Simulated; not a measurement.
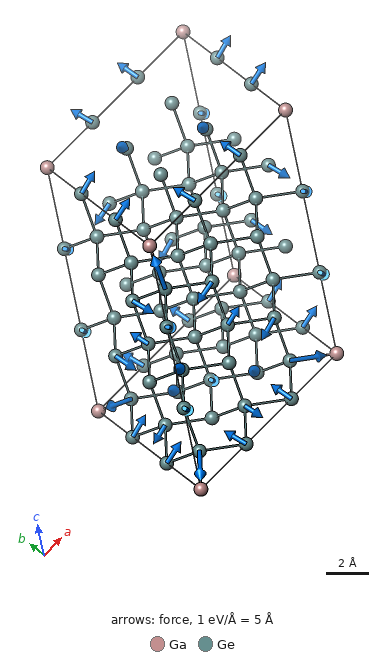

Starting geometry of a defect cell of composition GaGe53 (cell charge −1) with the computed forces as blue arrows. The picture is a ball-and-stick view of the cell of the calculation, seen slightly off an axis.

The calculation used DFT, PBE, plane-wave PAW, default files, scalar-relativistic, frozen cores. (plane-wave cutoff 420 eV; k-point mesh 3 × 3 × 3; occupations fermi dirac; smearing width 0.01 eV; no spin polarisation; potentials kind: paw, frozen_core: stored; atoms relaxed in a fixed cell; force threshold 0.02 eV/Å; at most 50 steps)

Question: What follows when this structure is relaxed?

Answer: It isn't relaxed: the largest force vector, on Ge atoms, is 0.39 eV/Å. The atoms end up moving mostly along the starting forces (cosine between the two patterns 0.91). The largest moves, 0.038 Å, are those of Ge atoms. Ga stays in place. The lattice vectors keep their values. Among the contacts that change: Ga–Ge 2.450 → 2.412 Å, Ge–Ge 2.450 → 2.441 Å. Over 2 geometry steps the energy falls by 76.7 meV per cell of the calculation. The largest force component goes from 0.26 to 0.0048 eV/Å.

Limits of the set-up: the cell is charged, on a uniform background, and energies carry no finite-size correction.

Time and hardware: the run behind this (54 atoms in its input) took 2.6 min (wall time) on 4 threads of Intel Xeon Platinum 8488C (Sapphire Rapids), with a peak memory of 5.5 GiB. The command was `dft run input.yaml --threads 4 --pin off --max-ram 8192MiB --backend cpu --events-out ev --progress --plain --runs-dir out`. The host was shared, and the program was a development build.
